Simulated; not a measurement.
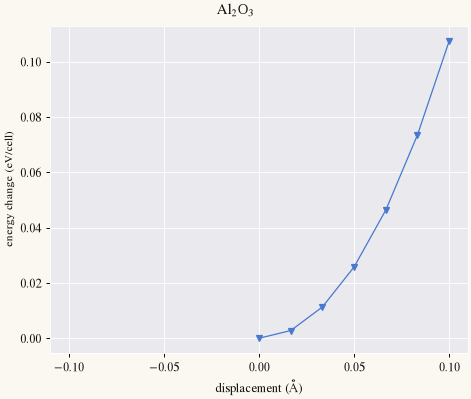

Plotted: energy change against displacement for Al₂O₃, space group R-3c (No. 167).

Structure:
```xyz
10
Lattice="2.3796 1.3738 4.3316 -2.3796 1.3738 4.3316 0.0000 -2.7477 4.3316" Properties=species:S:1:pos:R:3 pbc="T T T"
Al    0.0000    0.0000   11.0706
Al    0.0000    0.0000    8.4218
Al    0.0000    0.0000    1.9243
Al    0.0000    0.0000    4.5731
O    -0.9214   -1.3738    5.4145
O     1.6505   -0.1111    5.4145
O    -0.7291    1.4849    5.4145
O     0.9214    1.3738    7.5804
O    -1.6505    0.1111    7.5804
O     0.7291   -1.4849    7.5804
```

Method: one atom of a crystal moved along a line, all else fixed, by plane-wave density functional theory with PAW datasets, free energies less that of the undisturbed cell; scalar-relativistic. Level: r2SCAN, no spin polarisation.

- wave cutoff: 500 eV
- k mesh: 6×6×6
- occupations: Gaussian
- smearing width: 0.05 eV
- k shift: (0, 0, 0) (mesh steps)
- start: relaxed
- moved atom: 1
- direction: (0.4965, −0.7402, 0.4534) (Cartesian unit vector)

The points at displacement −0.1000 Å, −0.0667 Å and −0.0333 Å are left out of the plot. What values does the calculation give there?

```
displacement (Å)  energy change (eV/cell)
         -0.1000                   0.0953
         -0.0667                   0.0428
         -0.0333                   0.0108
```

Time and hardware: 10 of the runs behind this (r2SCAN single point; inputs of 10 atoms) needed 3.2 to 16 s of wall time each (median 14 s), on 2 threads of AMD EPYC 9R45 (Zen 5). Launch command: `dft run input.yaml --threads 2 --pin off --max-ram 5120MiB --backend cpu --events-out ev --progress --plain --runs-dir out`. The hosts were shared with other jobs. The program was a development build.
